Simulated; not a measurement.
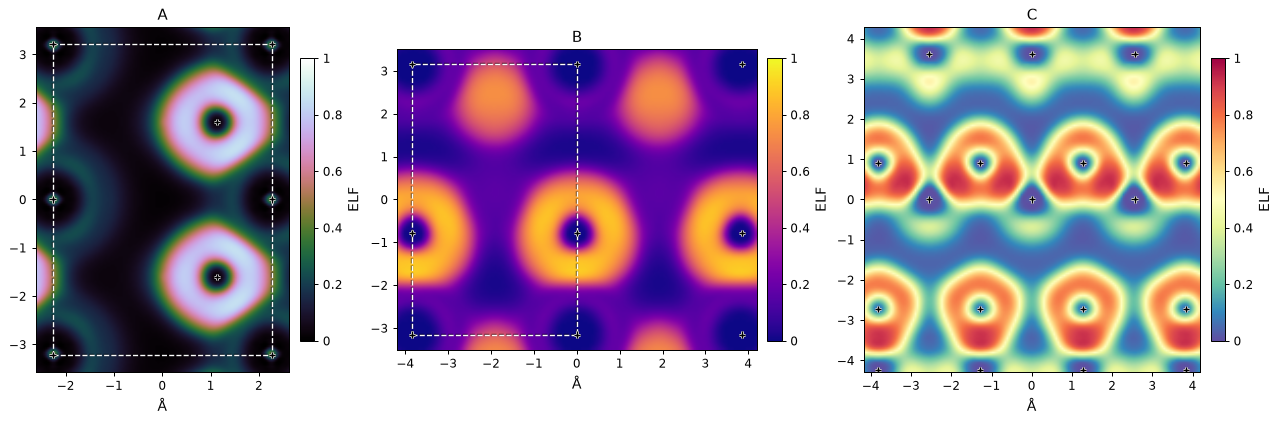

The electron localisation function of 3 systems, each on a plane through atoms (crosses mark nuclei in the plane).

The calculation used DFT PBE, scalar-relativistic, plane waves, PAW.

System 1: BN, the (011) plane of the calculation cell. Space group P6₃mc; a cell that goes back to a database of computed crystals (as listed there, or changed since), not necessarily the ambient phase.

System 2: GaN, the (101) plane of the conventional cell. Space group F-43m; a cell that goes back to a database of computed crystals (as listed there, or changed since), not necessarily the ambient phase.

System 3: ZnS, the (100) plane of the conventional cell. Space group P6₃mc; a cell that goes back to a database of computed crystals (as listed there, or changed since), not necessarily the ambient phase.

```
Zn S
1.0
     3.84407    0.00000    0.00000
    -1.92203    3.32906    0.00000
     0.00000    0.00000    6.30464
Zn S
2 2
Cartesian
  0.0000 2.2194 0.0017
  1.9221 1.1097 3.1540
  0.0000 2.2194 2.3625
  1.9221 1.1097 5.5149
```

Q: Match each panel to its system.

A: Panel A is system 2, GaN: the plane holds Ga and N. Ga–N (1.97 Å): the ELF peaks at about 0.85 in the valence shell of N, 0.7 Å from its nucleus, and is about 0.45 at the midpoint. Panel B is system 3, ZnS: the plane holds Zn and S. Zn–S (2.36 Å): the ELF peaks at about 0.90 in the valence shell of S, 0.9 Å from its nucleus, and is about 0.55 at the midpoint. Panel C is system 1, BN: the plane holds B and N. B–N (1.57 Å): the ELF peaks at about 0.95 between the atoms: a shared but strongly polarised pair.

Wall-clock times: PBE single point (8 atoms), 21 s on 2 threads of Arm Neoverse N1; PBE cell relaxation (2 runs, 2 to 4 atoms), 12 to 35 s each on one thread of Arm Neoverse V2. Launch command of the longest: `dft run input.yaml --threads 1 --pin off --max-ram 2560MiB --backend cpu --events-out ev --progress --plain --runs-dir out`. This isn't a like-for-like benchmark. The hosts were shared, and the program was a development build.
